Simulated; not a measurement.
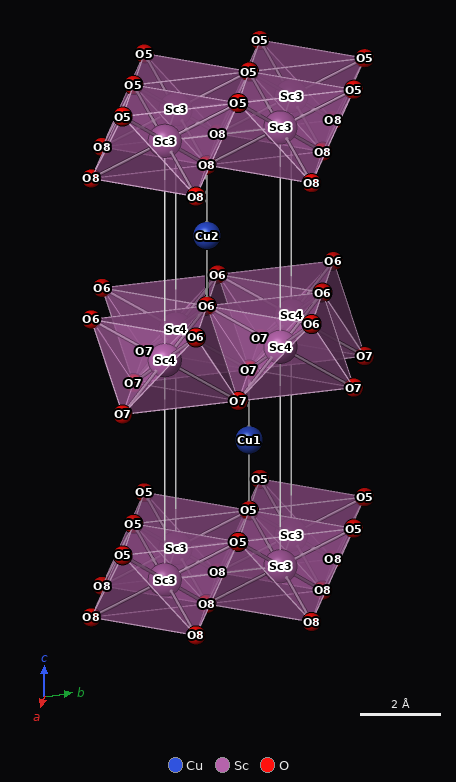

Figure 1. The structure (polyhedral view of the cell of the calculation, seen at an oblique angle; polyhedra are completed across the faces of the cell; atoms are numbered from 1 in the order of the input).

## What a change does: single-point calculation on ScCuO$_{2}$

System: ScCuO$_{2}$ (P6₃/mmc, 8 atoms in the cell).
Method of run A: DFT, r2SCAN, plane waves, PAW, Ueff = 6.72 eV on Cu d, no spin polarisation.

The structure derives from an entry of the Crystallography Open Database. Text and figures count atoms from 1; the logs count them from 0 in places.

## Input, run A
```yaml
crystal:
  lattice:
    - [3.20393278, 0.0, 0.0]
    - [-1.60196639, 2.77468967, 0.0]
    - [0.0, 0.0, 11.36513046]
  atoms:
    - { symbol: Cu, position: [0.3333, 0.6667, 0.25] }
    - { symbol: Cu, position: [0.6666, 0.3333, 0.75] }
    - { symbol: Sc, position: [0.0, 0.0, 0.0] }
    - { symbol: Sc, position: [0.0, 0.0, 0.5] }
    - { symbol: O, position: [0.3333, 0.6667, 0.08941] }
    - { symbol: O, position: [0.6666, 0.3333, 0.58941] }
    - { symbol: O, position: [0.3333, 0.6667, 0.41059] }
    - { symbol: O, position: [0.6667, 0.3334, 0.91059] }
  symmetry: { tolerance: 0.0003 }
kpoints:
  mp_grid: { grid: [6, 6, 2], shift: [0, 0, 0] }
magnetization:
  spin_polarized: false
scf:
  occupations: { method: fermi_dirac }
  convergence: { dr2_threshold: 1.0e-11 }
hamiltonian:
  pseudopotentials: { kind: paw }
  xc: r2scan
  hubbard:
    projectors: all-electron-ortho-atomic
    sites: [{ species: Cu, l: d, u_eff: 6.72 }]
basis:
  ecutwfc: 500
output:
  forces: true
  stress: true
  eigenvalues: true
```

Command:
```bash
dft run input.yaml --threads 1 --pin off --max-ram 2560MiB --backend cpu --events-out ev --progress --plain --runs-dir out
```

Hardware: 1 thread of Arm Neoverse V2, 24 GiB of memory available, shared host.

## Output, shortened to warnings, some set-up lines, iterations and results (run A)
```
Warning: the atoms were moved onto the symmetric positions of the space group found under crystal.symmetry.tolerance 3.0e-4 (fractional; no operation is sought that the atoms, as they stand in a round, miss by more than twice it, and no atom is moved by as much as it), and the run uses the moved positions. Before a round's move an operation carried an atom to 3.60e-4 Å from where it should land, …
Basis set: ecut = 500 eV, 2555 PW (Γ), exchange–correlation on 96×96×360 points (64 copies of the dense FFT grid, shifted against one another)
Symmetry: 24 space group operations
k-points: 14 of 72
Initial density: superposition of atomic densities (chi_scale 0.1, normalization cell, long waves of neutral atoms under a Hubbard term (reshape's long-wave potential 0.15 eV rms, cloud 2.36 Å wide))
[...]
SCF iter   1: F=—  HF=-19826.566576 eV  |F-HF|=—  |Δ(HF+E_count)|=         —  Δρ=7.24e-2  dr2=3.96e0  dr2_τ=3.46e-1  ethr=3.10e-3  ⟨swp⟩=5.0  Hψ=2191  notcnv=0
SCF iter   2: F=—  HF=-19826.517806 eV  |F-HF|=—  |Δ(HF+E_count)|=   4.88e-2  Δρ=4.24e-2  dr2=9.81e-1  dr2_τ=5.63e-2  ethr=3.10e-3  ⟨swp⟩=2.1  Hψ=1514  notcnv=0  defer=19
SCF iter   3: F=—  HF=-19826.550053 eV  |F-HF|=—  |Δ(HF+E_count)|=   3.22e-2  Δρ=2.18e-2  dr2=3.91e-1  dr2_τ=1.66e-2  ethr=1.17e-3  ⟨swp⟩=2.0  Hψ=1423  notcnv=0  defer=17
SCF iter   4: F=—  HF=-19826.635603 eV  |F-HF|=—  |Δ(HF+E_count)|=   8.55e-2  Δρ=9.40e-3  dr2=6.86e-2  dr2_τ=2.98e-3  ethr=4.66e-4  ⟨swp⟩=2.1  Hψ=1132  notcnv=0  defer=16
SCF iter   5: F=—  HF=-19826.660500 eV  |F-HF|=—  |Δ(HF+E_count)|=   2.49e-2  Δρ=3.64e-3  dr2=6.45e-3  dr2_τ=1.05e-3  ethr=8.17e-5  ⟨swp⟩=2.0  Hψ=1121  notcnv=0  defer=17
[... 5 lines ...]
SCF iter  11: F=—  HF=-19826.660834 eV  |F-HF|=—  |Δ(HF+E_count)|=   2.66e-9  Δρ=6.73e-7  dr2=4.21e-10  dr2_τ=2.30e-11  ethr=1.60e-11  ⟨swp⟩=2.0  Hψ=1022  notcnv=0  defer=17
SCF iter  12: F=—  HF=-19826.660834 eV  |F-HF|=—  |Δ(HF+E_count)|=  2.26e-10  Δρ=4.92e-7  dr2=1.64e-10  dr2_τ=2.68e-12  ethr=1.00e-12  ⟨swp⟩=2.0  Hψ=1131  notcnv=0  defer=17
SCF iter  13: F=—  HF=-19826.660834 eV  |F-HF|=—  |Δ(HF+E_count)|=  4.37e-11  Δρ=3.03e-7  dr2=4.52e-11  dr2_τ=9.52e-13  ethr=1.00e-12  ⟨swp⟩=2.0  Hψ=963  notcnv=0  defer=17
SCF iter  14: F=-19826.660834 eV  HF=-19826.660834 eV  |F-HF|=0.00e0  |Δ(HF+E_count)|=    0.00e0  Δρ=8.18e-8  dr2=3.19e-12  dr2_τ=9.13e-14  ethr=1.00e-12  ⟨swp⟩=9.6  Hψ=3211  …
SCF 1 converged in 14 iterations: F = -19826.660834 eV  dr2 = 3.19e-12
SCF converged after 14 iterations
Free energy (F): -19826.660834 eV
Harris-Foulkes:  -19826.660834 eV  (|F-HF|=0.00e0)
Internal energy: -19826.660834 eV  (E = F + TS)
E sigma→0 (E₀):  -19826.660834 eV
Entropy (-TS):   -0.000000 eV (-0.000 meV/atom)
Fermi energy:    10.226137 eV
--- Per-component energies (eV) ---
  E_band       = -1375.495723
  E_kinetic    = 1836.746714
  E_local      = -13217.308739  (includes V_loc(G=0)·N_el)
  E_nonlocal   = 1160.642968
  E_hartree    = 5604.023787
  E_xc         = -663.297225
  E_vxc        = -957.074799  (∫ρ·V_xc dr)
  E_hubbard    = 1.382882  (on-site DFT+U / exact-exchange correction)
  E_vhub       = -62.912436  (the Hubbard potential's part of the band-sum identity)
  E_paw        = -5942.814169  (= ΣΔE_a)
  E_vpaw       = -1407.029795  (= ΣTr[D̂ρ^β])
  E_aug_tail   = 0.004140  (compensation charges beyond the density's cutoff)
  E_vtau       = 63.388849  (kinetic-family band-sum trace: ∫τ·v_τ [+ j·A + Jᵃ·Aᵃ] dr)
  E_ewald      = -8604.834227
  E_core_change = -1.206963  (= ΣΔE_core)
  E_smearing   = -0.000000  (= −TS)
  E_closure    = -0.000000  (closes the sum)
  Σ components = -19826.660834   (vs F -19826.660834, Δ=0.00e0)
--- Forces (eV/Å), atoms counted from 1 ---
  atom   1  Cu     0.00000000    -0.00000000     0.00000000
  atom   2  Cu     0.00000000     0.00000000     0.00000000
  atom   3  Sc     0.00000000    -0.00000000    -0.00000000
  atom   4  Sc    -0.00000000    -0.00000000     0.00000000
  atom   5  O      0.00000000    -0.00000000    -0.43095316
  atom   6  O      0.00000000     0.00000000    -0.43095316
  atom   7  O     -0.00000000    -0.00000000     0.43095316
  atom   8  O     -0.00000000     0.00000000     0.43095316
  max |Σ_I F_I| component: 5.55e-17 eV/Å
--- Stress (GPa, compression-positive) ---
        0.731237       0.000000       0.000000
        0.000000       0.731237       0.000000
        0.000000       0.000000       6.700042
  P = ⅓ Tr σ = 2.7208 GPa (27.208 kbar)
Occupation matrices written to [file]
```

For run B the input was changed thus:
```diff
-  mp_grid: { grid: [6, 6, 2], shift: [0, 0, 0] }
+  mp_grid: { grid: [9, 9, 3], shift: [0, 0, 0] }
-  convergence: { dr2_threshold: 1.0e-11 }
+  eigensolver: { kind: davidson }
```

Predict how the results change.

The free energy of run B is 0.03 meV per atom lower, which comes mainly from the change of mesh; a solver setting shouldn't move a converged energy. The SCF takes 10 iterations against 14. The irreducible k-points go from 14 to 24. On the same kind of shared host run B took about 1.7 times as long.

## Output, shortened to warnings, some set-up lines, iterations and results (run B)
```
Warning: the atoms were moved onto the symmetric positions of the space group found under crystal.symmetry.tolerance 3.0e-4 (fractional; no operation is sought that the atoms, as they stand in a round, miss by more than twice it, and no atom is moved by as much as it), and the run uses the moved positions. Before a round's move an operation carried an atom to 3.60e-4 Å from where it should land, …
Basis set: ecut = 500 eV, 2555 PW (Γ), exchange–correlation on 96×96×360 points (64 copies of the dense FFT grid, shifted against one another)
Symmetry: 24 space group operations
k-points: 24 of 243
Initial density: superposition of atomic densities (chi_scale 0.1, normalization cell, long waves of neutral atoms under a Hubbard term (reshape's long-wave potential 0.15 eV rms, cloud 2.36 Å wide))
[...]
SCF iter   1: F=—  HF=-19826.539094 eV  |F-HF|=—  |Δ(HF+E_count)|=         —  Δρ=7.17e-2  dr2=3.93e0  dr2_τ=3.56e-1  ethr=5.00e-3  ⟨swp⟩=4.6  Hψ=5830  notcnv=0
SCF iter   2: F=—  HF=-19826.497834 eV  |F-HF|=—  |Δ(HF+E_count)|=   4.13e-2  Δρ=4.16e-2  dr2=9.53e-1  dr2_τ=5.84e-2  ethr=4.68e-3  ⟨swp⟩=4.3  Hψ=3094  notcnv=0  defer=1
SCF iter   3: F=—  HF=-19826.550351 eV  |F-HF|=—  |Δ(HF+E_count)|=   5.25e-2  Δρ=2.18e-2  dr2=3.87e-1  dr2_τ=1.67e-2  ethr=1.13e-3  ⟨swp⟩=4.6  Hψ=3396  notcnv=0  defer=2
SCF iter   4: F=—  HF=-19826.632948 eV  |F-HF|=—  |Δ(HF+E_count)|=   8.26e-2  Δρ=9.35e-3  dr2=7.39e-2  dr2_τ=3.11e-3  ethr=4.61e-4  ⟨swp⟩=3.6  Hψ=2658  notcnv=0  defer=8
SCF iter   5: F=—  HF=-19826.662422 eV  |F-HF|=—  |Δ(HF+E_count)|=   2.95e-2  Δρ=5.07e-3  dr2=1.23e-2  dr2_τ=2.19e-3  ethr=8.80e-5  ⟨swp⟩=4.5  Hψ=3303  notcnv=0  defer=9
SCF iter   6: F=—  HF=-19826.660825 eV  |F-HF|=—  |Δ(HF+E_count)|=   1.60e-3  Δρ=7.58e-4  dr2=3.09e-4  dr2_τ=3.25e-5  ethr=3.83e-7  ⟨swp⟩=4.0  Hψ=5340  notcnv=0
SCF iter   7: F=—  HF=-19826.661016 eV  |F-HF|=—  |Δ(HF+E_count)|=   1.92e-4  Δρ=4.16e-4  dr2=1.19e-4  dr2_τ=5.59e-6  ethr=3.68e-7  ⟨swp⟩=3.0  Hψ=2304  notcnv=0
SCF iter   8: F=—  HF=-19826.661103 eV  |F-HF|=—  |Δ(HF+E_count)|=   8.65e-5  Δρ=8.21e-5  dr2=7.21e-6  dr2_τ=1.96e-7  ethr=1.41e-7  ⟨swp⟩=3.5  Hψ=2792  notcnv=0
SCF iter   9: F=—  HF=-19826.661104 eV  |F-HF|=—  |Δ(HF+E_count)|=   8.47e-7  Δρ=4.15e-5  dr2=1.04e-6  dr2_τ=1.44e-8  ethr=8.59e-9  ⟨swp⟩=3.1  Hψ=2751  notcnv=0
SCF iter  10: F=-19826.661104 eV  HF=-19826.661104 eV  |F-HF|=4.93e-9  |Δ(HF+E_count)|=   1.47e-8  Δρ=5.75e-6  dr2=2.94e-8  dr2_τ=1.78e-9  ethr=1.24e-9  ⟨swp⟩=3.0  Hψ=2464  …
SCF 1 converged in 10 iterations: F = -19826.661104 eV  dr2 = 2.94e-8
  Residual-converged pass: ⟨swp⟩=3.1  Hψ=3243  notcnv=0  max |occ|·‖R‖ = 6.6e-6 eV (tolerance 6.7e-6 eV)  dr2=3.20e-8  dr2_τ=2.38e-9  dr2_onsite=1.42e-8  max |Δocc| = 1.3e-13
SCF converged after 10 iterations
Free energy (F): -19826.661104 eV
Harris-Foulkes:  -19826.661104 eV  (|F-HF|=4.93e-9)
Internal energy: -19826.661104 eV  (E = F + TS)
E sigma→0 (E₀):  -19826.661104 eV
Fermi energy:    10.244312 eV
--- Per-component energies (eV) ---
  E_band       = -1375.502436
  E_kinetic    = 1836.745377
  E_local      = -13217.302887  (includes V_loc(G=0)·N_el)
  E_nonlocal   = 1160.640647
  E_hartree    = 5604.018170
  E_xc         = -663.297013
  E_vxc        = -957.074616  (∫ρ·V_xc dr)
  E_hubbard    = 1.382852  (on-site DFT+U / exact-exchange correction)
  E_vhub       = -62.912580  (the Hubbard potential's part of the band-sum identity)
  E_paw        = -5942.811199  (= ΣΔE_a)
  E_vpaw       = -1407.031498  (= ΣTr[D̂ρ^β])
  E_aug_tail   = 0.004140  (compensation charges beyond the density's cutoff)
  E_vtau       = 63.388899  (kinetic-family band-sum trace: ∫τ·v_τ [+ j·A + Jᵃ·Aᵃ] dr)
  E_ewald      = -8604.834227
  E_core_change = -1.206963  (= ΣΔE_core)
  E_smearing   = -0.000000  (= −TS)
  E_closure    = -0.000000  (closes the sum)
  Σ components = -19826.661104   (vs F -19826.661104, Δ=0.00e0)
--- Forces (eV/Å), atoms counted from 1 ---
  atom   1  Cu     0.00000000    -0.00000000     0.00000000
  atom   2  Cu     0.00000000     0.00000000     0.00000000
  atom   3  Sc    -0.00000000     0.00000000     0.00000000
  atom   4  Sc    -0.00000000    -0.00000000     0.00000000
  atom   5  O      0.00000000    -0.00000000    -0.43082933
  atom   6  O     -0.00000000     0.00000000    -0.43082933
  atom   7  O     -0.00000000    -0.00000000     0.43082933
  atom   8  O      0.00000000     0.00000000     0.43082933
  max |Σ_I F_I| component: 1.11e-16 eV/Å
--- Stress (GPa, compression-positive) ---
        0.727956       0.000000       0.000000
       -0.000000       0.727956       0.000000
        0.000000       0.000000       6.702202
  P = ⅓ Tr σ = 2.7194 GPa (27.194 kbar)
Occupation matrices written to [file]
```

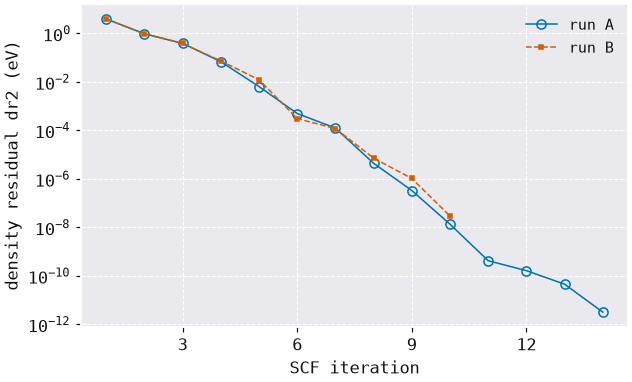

Figure 2. Convergence of the two runs: density residual dr2 against the SCF iteration. Run A takes 14 iterations in all, and run B takes 10.

## The two runs side by side

| quantity | run A | run B |
| --- | --- | --- |
| outcome | converged | converged |
| free energy per atom (eV) | −2478.3326 | −2478.3326 |
| gap on the mesh (eV) | 3.75 | 3.75 |
| pressure (GPa) | 2.72 | 2.72 |
| largest force (eV/Å) | 0.431 | 0.431 |
| SCF iterations | 14 | 10 |
| irreducible k-points | 14 | 24 |
| plane waves at Γ | 2555 | 2555 |
| wall time (shared host) | 16 s | 27 s |

For both runs: Warnings: the structure was made exactly symmetric.
